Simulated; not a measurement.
# YAs (Fm-3m): equation of state

Aim: energy against volume of YAs in PBE, for its equilibrium volume and stiffness.

Everything below comes from runs of the program. Logs are shortened: lines on timing, memory, paths and dates and some standing lists are left out, and cuts for length are marked.

### 1 The structure

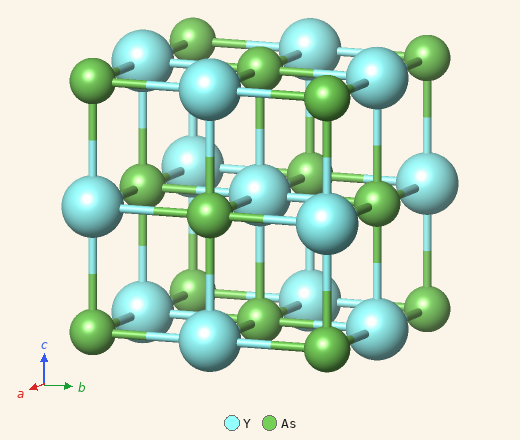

The structure, seen slightly off an axis (yttrium light teal, arsenic green).

### 2 Single point, PBE, 23.04 Å³/atom (volume scaled by 0.94)

Contents of input.yaml:

```yaml
crystal:
  lattice:
    - [0.0, 2.8456976458, 2.8456976458]
    - [2.8456976458, 0.0, 2.8456976458]
    - [2.8456976458, 2.8456976458, 0.0]
  atoms:
    - { symbol: "Y", position: [0.5, 0.5, 0.5] }
    - { symbol: As, position: [0.0, 0.0, 0.0] }
hamiltonian:
  xc: pbe
  pseudopotentials: { kind: paw }
kpoints:
  mp_grid: { grid: [8, 8, 8] }
scf:
  occupations: { method: fermi_dirac, width: 0.05 }
output:
  forces: true
  stress: true
  eigenvalues: true
  write_density: true
  write_potential: true
  elf: true
  volumetric_format: npy
```

Potentials or basis: built-in PAW.

The run is started by

```console
dft run input.yaml --threads 2 --pin off --max-ram 5120MiB --backend cpu --events-out ev --progress --plain --runs-dir out
```

What it wrote:

```text
Warning: RAYON_NUM_THREADS=2 ignored (pool sized by the plan → 2); use --threads N
Engine: dft, aarch64-unknown-linux-gnu
Pseudopotentials: kind: paw
Pseudopotential: Y, paw, valence charge 11, recommended cutoff 420 eV (normal), Y.paw
Pseudopotential: As, paw, valence charge 15, recommended cutoff 420 eV (normal), As.paw
Functional definition: PBE
  parameter kappa = 0.804
  parameter beta = 0.06672455060314922
  exchange = pbe_x(kappa = kappa, mu = beta*pi^2/3)
  correlation = pbe_c(beta = beta)
Crystal: 2 atoms, lattice volume = 46.089 Å³
Basis set: ecut = 420 eV, 893 PW (Γ), exchange–correlation on 54×54×54 points (8 copies of the dense FFT grid, shifted against one another)
Bands: 17, of which v1, the nominal top of the filled ones, is band 13 counted from 1 (12 counted from 0)
Symmetry: 48 space group operations
Space group: Fm-3m (ITA 225), of the structure as read, at distance tolerance 3.6e-5 Å
k-points: 29 of 512
Non-local potential: Y, projectors of the file, l = 0: 3, l = 1: 2, l = 2: 2, l = 3: 1
Non-local potential: As, projectors of the file, l = 0: 2, l = 1: 2, l = 2: 3, l = 3: 1
PAW form: soft (Blöchl's): semilocal exchange-correlation on the pseudo side does not see the compensation charge
PAW one-centre angular grid: Y, 590 points (default); XC on 64 Gauss nodes
PAW one-centre angular grid: As, 590 points (default); XC on 64 Gauss nodes
Initial density: superposition of atomic densities (neutral atoms: chi_scale 0, normalization atom), corrected by the library's trained network
Initial wavefunctions: pseudopotential atomic-orbital guess
Functional: x = pbe(κ = 0.804, μ = 0.2195149727645171), c = pbe(β = 0.06672455060314922)
SCF iter   1: F=—  HF=-8707.887311 eV  |F-HF|=—  |Δ(HF+E_count)|=         —  Δρ=5.52e-4  dr2=1.01e-4  ethr=1.77e-3  ⟨swp⟩=5.9  Hψ=2315  notcnv=0
preconditioner: auto → none  [insulator: Δε(μ)=0.336 eV  Ē_g=7.675 eV  σ=0.050 eV  W_gap=0.53  n_scr=14 (ndim 8)  ℏωp=15.5 eV  f_vac=0.000  D(μ)=0.26/eV (n_scr^D=0)  ε∞_Penn≈5.1]
SCF iter   2: F=—  HF=-8707.886818 eV  |F-HF|=—  |Δ(HF+E_count)|=   4.93e-4  Δρ=3.06e-4  dr2=2.95e-5  ethr=3.87e-7  ⟨swp⟩=2.8  Hψ=1151  notcnv=0
SCF iter   3: F=—  HF=-8707.886821 eV  |F-HF|=—  |Δ(HF+E_count)|=   3.25e-6  Δρ=1.74e-4  dr2=4.07e-6  ethr=1.14e-7  ⟨swp⟩=3.0  Hψ=878  notcnv=0
SCF iter   4: F=—  HF=-8707.886833 eV  |F-HF|=—  |Δ(HF+E_count)|=   1.19e-5  Δρ=3.22e-5  dr2=3.29e-7  ethr=1.57e-8  ⟨swp⟩=2.0  Hψ=869  notcnv=0
iter 5 did not close the SCF: its close was put off for the readings that it lacked (scf_convergence_deferred on its scf_iter line)
SCF iter   5: F=-8707.886833 eV  HF=-8707.886833 eV  |F-HF|=5.32e-8  |Δ(HF+E_count)|=   1.70e-7  Δρ=1.17e-5  dr2=5.76e-8  ethr=1.27e-9  ⟨swp⟩=2.0  Hψ=695  notcnv=0
SCF iter   6: F=-8707.886833 eV  HF=-8707.886833 eV  |F-HF|=2.98e-10  |Δ(HF+E_count)|=   2.26e-8  Δρ=1.12e-6  dr2=1.93e-10  ethr=2.21e-10  ⟨swp⟩=5.1  Hψ=2719  notcnv=0
SCF 1 converged in 6 iterations: F = -8707.886833 eV  dr2 = 1.93e-10
SCF converged after 6 iterations
Free energy (F): -8707.886833 eV
Harris-Foulkes:  -8707.886833 eV  (|F-HF|=2.98e-10)
Internal energy: -8707.884836 eV  (E = F + TS)
E sigma→0 (E₀):  -8707.885834 eV
Entropy (-TS):   -0.001998 eV (-0.999 meV/atom)
Fermi energy:    11.292221 eV
--- Per-component energies (eV) ---
  E_band       = -298.739857
  E_kinetic    = 412.502593
  E_local      = -2256.359538  (includes V_loc(G=0)·N_el)
  E_nonlocal   = -621.181719
  E_hartree    = 1134.719842
  E_xc         = -255.315968
  E_vxc        = -282.070230  (∫ρ·V_xc dr)
  E_paw        = -4660.521768  (= ΣΔE_a)
  E_vpaw       = 178.929077  (= ΣTr[D̂ρ^β])
  E_aug_tail   = 0.000011  (compensation charges beyond the density's cutoff)
  E_ewald      = -2461.728288
  E_smearing   = -0.001998  (= −TS)
  E_closure    = 0.000000  (closes the sum)
  Σ components = -8707.886833   (vs F -8707.886833, Δ=0.00e0)
--- Forces (eV/Å), atoms counted from 1 ---
  atom   1  Y      0.00000000    -0.00000000     0.00000000
  atom   2  As    -0.00000000    -0.00000000    -0.00000000
  max |Σ_I F_I| component: 2.97e-29 eV/Å
--- Stress (GPa, compression-positive) ---
        6.107575      -0.000000      -0.000000
       -0.000000       6.107575      -0.000000
       -0.000000      -0.000000       6.107575
  P = ⅓ Tr σ = 6.1076 GPa (61.076 kbar)
--- Band table (eV; the first three rows and the last of 29) ---
  k-point 0: bands = ["-30.7591", "-23.0301", "-23.0301", "-23.0133", "-23.0133", "-23.0133", "-10.7207", "-10.7207", "-10.7207", "0.2256", "11.9576", "11.9576", "11.9576", "12.7959", "12.7959", "12.7959", "13.6323"]
  k-point 1: bands = ["-30.7565", "-23.0302", "-23.0302", "-23.0133", "-23.0132", "-23.0132", "-10.7623", "-10.7229", "-10.7229", "0.4169", "10.5875", "11.0995", "11.0995", "13.1163", "13.1163", "13.2399", "14.7213"]
  k-point 2: bands = ["-30.7503", "-23.0306", "-23.0306", "-23.0132", "-23.0129", "-23.0129", "-10.8602", "-10.7283", "-10.7283", "0.9243", "8.8155", "10.1157", "10.1157", "13.5881", "13.7970", "13.7970", "16.5903"]
  k-point 28: bands = ["-30.7368", "-23.0304", "-23.0277", "-23.0127", "-23.0127", "-23.0115", "-10.8694", "-10.8694", "-10.8130", "1.5254", "8.9438", "8.9438", "8.9976", "14.2839", "14.2839", "15.4779", "16.1604"]
```

It took 0.83 s on 2 threads of Arm Neoverse V2, shared host; peak memory 0.32 GiB.

What came out:

- Free energy: -8707.8868 eV
- Pressure: 6.1 GPa
- Band gap on the k mesh: none (metal or under the smearing width)

### 3 Single point, PBE, 23.53 Å³/atom (volume scaled by 0.96)

Contents of input.yaml:

```yaml
crystal:
  lattice:
    - [0.0, 2.8657384304, 2.8657384304]
    - [2.8657384304, 0.0, 2.8657384304]
    - [2.8657384304, 2.8657384304, 0.0]
  atoms:
    - { symbol: "Y", position: [0.5, 0.5, 0.5] }
    - { symbol: As, position: [0.0, 0.0, 0.0] }
hamiltonian:
  xc: pbe
  pseudopotentials: { kind: paw }
kpoints:
  mp_grid: { grid: [8, 8, 8] }
scf:
  occupations: { method: fermi_dirac, width: 0.05 }
output:
  forces: true
  stress: true
  eigenvalues: true
```

Potentials or basis: built-in PAW.

The run is started by

```console
dft run input.yaml --threads 2 --pin off --max-ram 5120MiB --backend cpu --events-out ev --progress --plain --runs-dir out
```

What it wrote:

```text
Warning: RAYON_NUM_THREADS=2 ignored (pool sized by the plan → 2); use --threads N
[... 9 set-up lines as earlier in the session ...]
Crystal: 2 atoms, lattice volume = 47.070 Å³
Basis set: ecut = 420 eV, 941 PW (Γ), exchange–correlation on 60×60×60 points (8 copies of the dense FFT grid, shifted against one another)
Bands: 17, of which v1, the nominal top of the filled ones, is band 13 counted from 1 (12 counted from 0)
[... 2 set-up lines as earlier in the session ...]
k-points: 29 of 512
[... 8 set-up lines as earlier in the session ...]
SCF iter   1: F=—  HF=-8707.918372 eV  |F-HF|=—  |Δ(HF+E_count)|=         —  Δρ=5.57e-4  dr2=1.22e-4  ethr=1.77e-3  ⟨swp⟩=5.9  Hψ=2289  notcnv=0
preconditioner: auto → none  [insulator: Δε(μ)=0.378 eV  Ē_g=7.581 eV  σ=0.050 eV  W_gap=0.54  n_scr=14 (ndim 8)  ℏωp=15.3 eV  f_vac=0.000  D(μ)=0.27/eV (n_scr^D=0)  ε∞_Penn≈5.1]
SCF iter   2: F=—  HF=-8707.917878 eV  |F-HF|=—  |Δ(HF+E_count)|=   4.94e-4  Δρ=3.11e-4  dr2=3.44e-5  ethr=4.70e-7  ⟨swp⟩=2.8  Hψ=1147  notcnv=0
SCF iter   3: F=—  HF=-8707.917880 eV  |F-HF|=—  |Δ(HF+E_count)|=   1.86e-6  Δρ=1.75e-4  dr2=4.17e-6  ethr=1.32e-7  ⟨swp⟩=3.0  Hψ=850  notcnv=0
SCF iter   4: F=—  HF=-8707.917891 eV  |F-HF|=—  |Δ(HF+E_count)|=   1.19e-5  Δρ=2.99e-5  dr2=3.10e-7  ethr=1.60e-8  ⟨swp⟩=3.0  Hψ=879  notcnv=0
iter 5 did not close the SCF: its close was put off for the readings that it lacked (scf_convergence_deferred on its scf_iter line)
SCF iter   5: F=-8707.917892 eV  HF=-8707.917892 eV  |F-HF|=2.04e-8  |Δ(HF+E_count)|=   2.22e-7  Δρ=7.44e-6  dr2=2.34e-8  ethr=1.19e-9  ⟨swp⟩=2.0  Hψ=695  notcnv=0
SCF iter   6: F=-8707.917892 eV  HF=-8707.917892 eV  |F-HF|=3.82e-10  |Δ(HF+E_count)|=   6.64e-9  Δρ=7.05e-7  dr2=1.21e-10  ethr=8.98e-11  ⟨swp⟩=2.0  Hψ=1546  notcnv=0
SCF 1 converged in 6 iterations: F = -8707.917892 eV  dr2 = 1.21e-10
SCF converged after 6 iterations
Free energy (F): -8707.917892 eV
Harris-Foulkes:  -8707.917892 eV  (|F-HF|=3.82e-10)
Internal energy: -8707.915821 eV  (E = F + TS)
E sigma→0 (E₀):  -8707.916856 eV
Entropy (-TS):   -0.002070 eV (-1.035 meV/atom)
Fermi energy:    10.999325 eV
--- Per-component energies (eV) ---
  E_band       = -306.522282
  E_kinetic    = 411.542535
  E_local      = -2282.362814  (includes V_loc(G=0)·N_el)
  E_nonlocal   = -621.205546
  E_hartree    = 1144.095334
  E_xc         = -254.931194
  E_vxc        = -281.554608  (∫ρ·V_xc dr)
  E_paw        = -4660.541305  (= ΣΔE_a)
  E_vpaw       = 178.867061  (= ΣTr[D̂ρ^β])
  E_aug_tail   = 0.000011  (compensation charges beyond the density's cutoff)
  E_ewald      = -2444.512842
  E_smearing   = -0.002070  (= −TS)
  E_closure    = -0.000000  (closes the sum)
  Σ components = -8707.917892   (vs F -8707.917892, Δ=0.00e0)
--- Forces (eV/Å), atoms counted from 1 ---
  atom   1  Y      0.00000000    -0.00000000    -0.00000000
  atom   2  As    -0.00000000     0.00000000     0.00000000
  max |Σ_I F_I| component: 3.03e-29 eV/Å
--- Stress (GPa, compression-positive) ---
        4.075477       0.000000       0.000000
       -0.000000       4.075477      -0.000000
        0.000000      -0.000000       4.075477
  P = ⅓ Tr σ = 4.0755 GPa (40.755 kbar)
--- Band table (eV; the first three rows and the last of 29) ---
  k-point 0: bands = ["-31.1327", "-23.3109", "-23.3109", "-23.2950", "-23.2950", "-23.2950", "-11.0884", "-11.0884", "-11.0884", "0.0138", "11.6405", "11.6405", "11.6405", "12.5106", "12.5106", "12.5106", "13.3157"]
  k-point 1: bands = ["-31.1305", "-23.3110", "-23.3110", "-23.2949", "-23.2949", "-23.2949", "-11.1261", "-11.0905", "-11.0905", "0.1972", "10.2964", "10.8115", "10.8115", "12.8215", "12.8215", "12.9303", "14.3710"]
  k-point 2: bands = ["-31.1249", "-23.3114", "-23.3114", "-23.2948", "-23.2946", "-23.2946", "-11.2151", "-11.0955", "-11.0955", "0.6833", "8.5528", "9.8516", "9.8516", "13.2684", "13.4846", "13.4846", "16.1922"]
  k-point 28: bands = ["-31.1129", "-23.3111", "-23.3088", "-23.2944", "-23.2944", "-23.2933", "-11.2244", "-11.2244", "-11.1727", "1.2732", "8.6785", "8.6785", "8.7420", "13.9543", "13.9543", "15.0906", "15.7703"]
```

Run time: 0.67 s. Hardware: 2 threads of Arm Neoverse V2, shared host; peak memory 0.31 GiB.

Results:

| Item | Value |
| --- | --- |
| Free energy | -8707.9179 eV |
| Pressure | 4.1 GPa |
| Band gap on the k mesh | none (metal or under the smearing width) |

### 4 Single point, PBE, 24.03 Å³/atom (volume scaled by 0.98)

Edit input.yaml of step 3 so:

```diff
@@ -2,5 +2,5 @@
   lattice:
-    - [0.0, 2.8657384304, 2.8657384304]
-    - [2.8657384304, 0.0, 2.8657384304]
-    - [2.8657384304, 2.8657384304, 0.0]
+    - [0.0, 2.8855027682, 2.8855027682]
+    - [2.8855027682, 0.0, 2.8855027682]
+    - [2.8855027682, 2.8855027682, 0.0]
   atoms:
@@ -19 +19,5 @@
   eigenvalues: true
+  write_density: true
+  write_potential: true
+  elf: true
+  volumetric_format: npy
```

The run is started by

```console
dft run input.yaml --threads 2 --pin off --max-ram 5120MiB --backend cpu --events-out ev --progress --plain --runs-dir out
```

Run time: 0.85 s. Hardware: 2 threads of Arm Neoverse V2, shared host; peak memory 0.32 GiB.

The run converged. Its results:

```
Free energy            : -8707.9371 eV
Pressure               : 2.2 GPa
Band gap on the k mesh : none (metal or under the smearing width)
```

### 5 Single point, PBE, 24.52 Å³/atom

Edit input.yaml of step 4 so:

```diff
@@ -2,5 +2,5 @@
   lattice:
-    - [0.0, 2.8855027682, 2.8855027682]
-    - [2.8855027682, 0.0, 2.8855027682]
-    - [2.8855027682, 2.8855027682, 0.0]
+    - [0.0, 2.905, 2.905]
+    - [2.905, 0.0, 2.905]
+    - [2.905, 2.905, 0.0]
   atoms:
```

The run is started by

```console
dft run input.yaml --threads 2 --pin off --max-ram 5120MiB --backend cpu --events-out ev --progress --plain --runs-dir out
```

Wall time 0.85 s (2 threads of Arm Neoverse V2, shared host); peak memory 0.32 GiB.

It converged, with:

```
Free energy            : -8707.9457 eV
Pressure               : 0.6 GPa
Band gap on the k mesh : none (metal or under the smearing width)
```

### 6 Single point, PBE, 25.01 Å³/atom (volume scaled by 1.02)

Edit input.yaml of step 5 so:

```diff
@@ -2,5 +2,5 @@
   lattice:
-    - [0.0, 2.905, 2.905]
-    - [2.905, 0.0, 2.905]
-    - [2.905, 2.905, 0.0]
+    - [0.0, 2.9242389713, 2.9242389713]
+    - [2.9242389713, 0.0, 2.9242389713]
+    - [2.9242389713, 2.9242389713, 0.0]
   atoms:
```

Potentials or basis: built-in PAW.

The run is started by

```console
dft run input.yaml --threads 2 --pin off --max-ram 5120MiB --backend cpu --events-out ev --progress --plain --runs-dir out
```

Run time: 0.87 s. Hardware: 2 threads of Arm Neoverse V2, shared host; peak memory 0.32 GiB.

It converged, with:

* Free energy: -8707.9446 eV
* Pressure: -0.9 GPa
* Band gap on the k mesh: none (metal or under the smearing width)

### 7 Single point, PBE, 25.50 Å³/atom (volume scaled by 1.04)

Edit input.yaml of step 6 so:

```diff
@@ -2,5 +2,5 @@
   lattice:
-    - [0.0, 2.9242389713, 2.9242389713]
-    - [2.9242389713, 0.0, 2.9242389713]
-    - [2.9242389713, 2.9242389713, 0.0]
+    - [0.0, 2.9432280681, 2.9432280681]
+    - [2.9432280681, 0.0, 2.9432280681]
+    - [2.9432280681, 2.9432280681, 0.0]
   atoms:
```

The run is started by

```console
dft run input.yaml --threads 2 --pin off --max-ram 5120MiB --backend cpu --events-out ev --progress --plain --runs-dir out
```

It took 0.87 s on 2 threads of Arm Neoverse V2, shared host; peak memory 0.32 GiB.

Results (log left out):

```yaml
Free_energy: -8707.9348 eV
Pressure: -2.3 GPa
Band_gap_on_the_k_mesh: none (metal or under the smearing width)
```

### 8 Single point, PBE, 25.99 Å³/atom (volume scaled by 1.06)

Edit input.yaml of step 7 so:

```diff
@@ -2,5 +2,5 @@
   lattice:
-    - [0.0, 2.9432280681, 2.9432280681]
-    - [2.9432280681, 0.0, 2.9432280681]
-    - [2.9432280681, 2.9432280681, 0.0]
+    - [0.0, 2.9619752491, 2.9619752491]
+    - [2.9619752491, 0.0, 2.9619752491]
+    - [2.9619752491, 2.9619752491, 0.0]
   atoms:
```

The run is started by

```console
dft run input.yaml --threads 2 --pin off --max-ram 5120MiB --backend cpu --events-out ev --progress --plain --runs-dir out
```

Run time: 0.88 s. Hardware: 2 threads of Arm Neoverse V2, shared host; peak memory 0.33 GiB.

The run converged. Its results:

```yaml
Free_energy: -8707.9171 eV
Pressure: -3.5 GPa
Band_gap_on_the_k_mesh: none (metal or under the smearing width)
```

### 9 Equation of state, PBE

Potentials or basis: built-in PAW.

No new run: the results of the series are fitted here.

Results:

* Equilibrium volume: 24.70 Å³/atom
* Bulk modulus: 76 GPa
* Pressure derivative of the bulk modulus: 4.1

Energy against volume, from the lowest point:
```tsv
volume (Å³/atom)	energy (meV/atom)
23.044	29.42
23.535	13.89
24.025	4.27
24.515	0.00
25.006	0.54
25.496	5.44
25.986	14.26
```

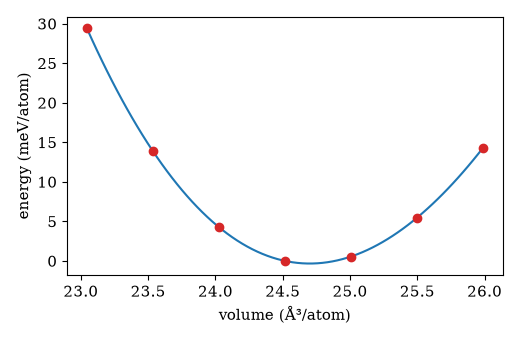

Energy against volume with the fitted curve.

PBE usually gives volumes a little too large and moduli too small. Zero-point motion and thermal expansion aren't in these numbers.
